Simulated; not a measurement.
System: zincblende CdS, space group F-43m, 2 atoms in the primitive cell. The cell is scaled uniformly. Level of theory: PBE, built-in PAW set, no spin polarisation, no spin-orbit coupling, 8×8×8 k mesh, 420 eV cutoff.

At 3.3 GPa the lowest conduction level lies 1.16 eV (Γ) above the valence top at Γ.

**How does this level move from 0.8 GPa to 6.3 GPa?**

Γ rises by 0.16 eV. A straight line through the points has a slope of +31 at Γ (meV per GPa).

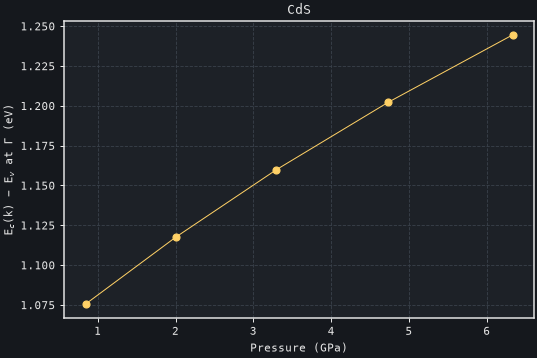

Lowest conduction level at Γ, counted from the valence-band top at Γ.

| pressure | Γ (eV) | volume (Å³/atom) |
| --- | --- | --- |
| 0.8 GPa | 1.08 | 25.63 |
| 2.0 GPa | 1.12 | 25.14 |
| 3.3 GPa | 1.16 | 24.64 |
| 4.7 GPa | 1.20 | 24.15 |
| 6.3 GPa | 1.24 | 23.66 |

LDA, GGA and most meta-GGA functionals understate gaps. The usual form of CdS is wurtzite, though both occur.

Time and hardware: 5 timed runs behind this (inputs of 2 atoms) needed 2.5 to 18 s of wall time each (median 2.6 s), on one thread (processor not recorded). The program was a development build.
